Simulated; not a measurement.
## Electronic structure of NaErS2 in real space

```
CELL_PARAMETERS angstrom
3.93310 0.00000 0.00000
-1.96655 3.40616 0.00000
0.00000 0.00000 19.80030
ATOMIC_POSITIONS crystal
Er 0.00000 0.00000 0.00000
Er 0.66667 0.33333 0.33333
Er 0.33333 0.66667 0.66667
S 0.66667 0.33333 0.07592
S 0.33333 0.66667 0.40926
S 0.00000 0.00000 0.74259
S 0.00000 0.00000 0.25741
S 0.66667 0.33333 0.59074
S 0.33333 0.66667 0.92408
Na 0.33333 0.66667 0.16667
Na 0.00000 0.00000 0.50000
Na 0.66667 0.33333 0.83333
```

Space group R-3m; the SCF solution may not be the lowest one; spin-polarised.

Method: Kohn-Sham DFT of a periodic cell, HSEsol, built-in PAW.

The density is the valence pseudo-density of a PAW calculation; it isn't the true density close to the nuclei.

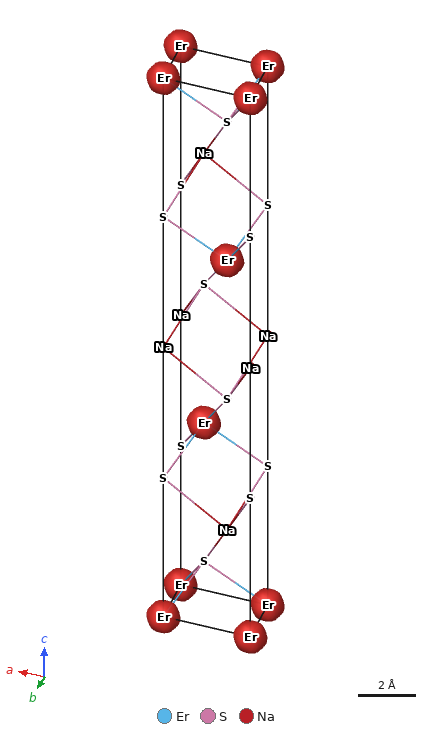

Figure 1. Isosurface of the spin density at +1 e/Å³ (red), seen at an oblique angle. Sticks mark near contacts.

Describe the spin distribution.

Answer. The spin density sits on Er: +3.0 μB (×3) in one cell of 12 atoms: parallel moments, as they must be, since the calculation's own cell holds one magnetic site. The cell of the calculation (4 atoms) carries 3.0 μB of net spin moment.

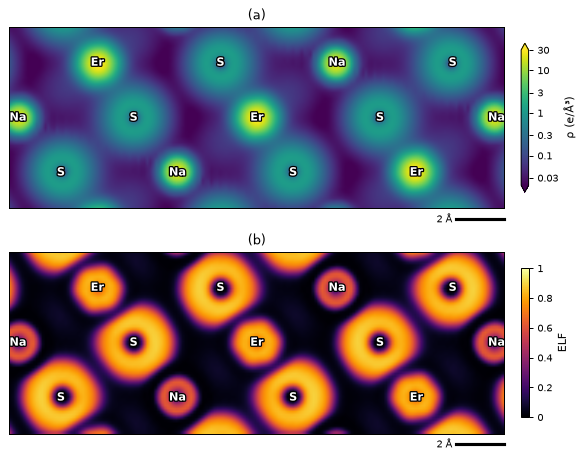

Figure 2. (a) valence electron density; (b) electron localisation function on the (110) plane of the conventional cell.

Interpret the plot.

Answer. The section cuts through Er, S and Na sites. Er–S (2.72 Å): ρ is about 0.32 e/Å³ halfway; the ELF peaks at about 0.85 in the valence shell of S, 0.9 Å from its nucleus, and is about 0.30 at the midpoint; no localised pair shows between them. Na–S (2.90 Å): the density is about 0.13 e/Å³ at the midpoint; the ELF peaks at about 0.85 in the valence shell of S, 0.9 Å from its nucleus, and falls to about 0 next to Na (a closed-shell, largely ionic contact). Between the atoms the lowest density in this plane is 0.02 e/Å³. The features right at Er and Na lie inside the PAW spheres, where the map follows smoothed inner orbitals and isn't to be read closely.

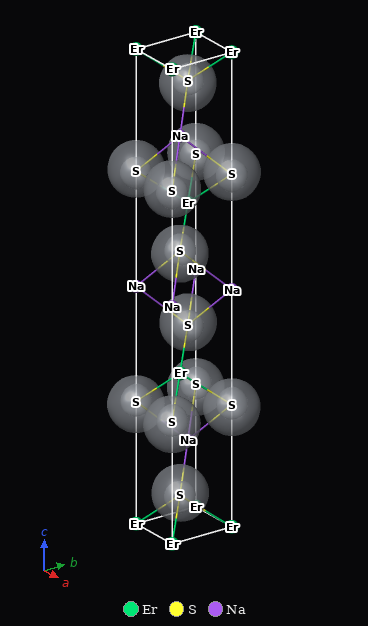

Figure 3. Isosurface of the ELF at 0.8 (grey), seen slightly off an axis. Core shells and regions of very low density are left out. Sticks mark near contacts.

Identify the bonds, lone pairs and shells in this picture.

Answer. At this value the surface marks out six regions wrapped around S (the valence shell of each), counted in one cell of 12 atoms. Regions shared between cells count once.

The HSEsol band structure behind this (4 atoms in its input) took 6.1 min on 2 threads of AMD EPYC 9R45 (Zen 5), with a peak memory of 1.6 GiB. Launch command: `dft run input.yaml --threads 2 --pin off --max-ram 5632MiB --backend cpu --events-out ev --progress --plain --runs-dir out`. The host was shared with other jobs. The program was a development build.
